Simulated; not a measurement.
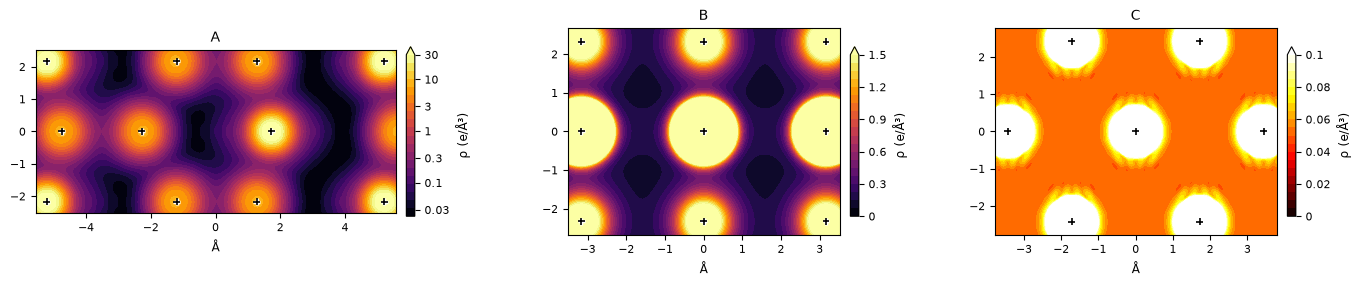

The valence electron density of 3 systems, each on a plane through atoms (crosses mark nuclei in the plane).

All numbers below come from DFT PBE, scalar-relativistic, plane waves, PAW.

System 1: CuO$_{2}$, the (100) plane of the conventional cell. Space group Cmcm; a cell that goes back to a database of computed crystals (as listed there, or changed since), not necessarily the ambient phase; spin-polarised.

```
Cu O
1.0
     2.82523    0.00000    0.00000
     0.00000   10.42149    0.00000
     0.00000    0.00000    4.34342
Cu O
4 8
Direct
  0.00000 0.16725 0.25000
  0.50000 0.66725 0.25000
  0.00000 0.83275 0.75000
  0.50000 0.33275 0.75000
  0.00000 0.55149 0.25000
  0.50000 0.05149 0.25000
  0.00000 0.44851 0.75000
  0.50000 0.94851 0.75000
  0.00000 0.78897 0.25000
  0.50000 0.28897 0.25000
  0.00000 0.21103 0.75000
  0.50000 0.71103 0.75000
```

System 2: HfC, the (010) plane of the conventional cell. Space group Immm; changed on purpose from its base cell (strain -0.0750 x Voigt [0, 0, 0, 0, 1, 0], atoms carried along).

```
Hf C
1.0
     2.23781    0.00000    2.23781
     2.41219    0.00000   -2.41219
     0.00000    4.65000    0.00000
Hf C
2 2
Direct
  0.50000 0.50000 0.00000
  0.00000 0.00000 0.50000
  0.00000 0.00000 0.00000
  0.50000 0.50000 0.50000
```

System 3: Li, the (011) plane of the conventional cell. Space group Im-3m; computed without spin polarisation.

```cif
data_structure
_symmetry_space_group_name_H-M 'P 1'
_symmetry_Int_Tables_number 1
_cell_length_a 3.4324
_cell_length_b 3.4324
_cell_length_c 3.4324
_cell_angle_alpha 90.000
_cell_angle_beta 90.000
_cell_angle_gamma 90.000
_cell_volume 40.44
loop_
_atom_site_label
_atom_site_type_symbol
_atom_site_fract_x
_atom_site_fract_y
_atom_site_fract_z
_atom_site_occupancy
Li1 Li 0.00000 0.00000 0.00000 1
Li2 Li 0.50000 0.50000 0.50000 1
```

Q: Match each panel to its system.

A: Panel A is system 1, CuO$_{2}$: the plane holds Cu and O. Panel B is system 2, HfC: the plane holds Hf and C. Hf–C (2.33 Å): ρ at the midpoint is about 0.49 e/Å³. Panel C is system 3, Li: the plane holds Li. Li–Li (2.97 Å): ρ is about 0.05 e/Å³ halfway.

Wall time of the runs: PBE cell relaxation, 3.1 s on 2 threads of Intel Xeon Platinum 8375C (Ice Lake); PBE single point (2 runs, 2 to 6 atoms), 33 s to 3.8 min each on one thread of Arm Neoverse V1. Launch command of the longest: `dft run input.yaml --threads 1 --pin off --max-ram 2560MiB --backend cpu --events-out ev --progress --plain --runs-dir out`. The times give a sense of scale, and aren't a controlled comparison. The hosts were shared with other jobs. The program was a development build.
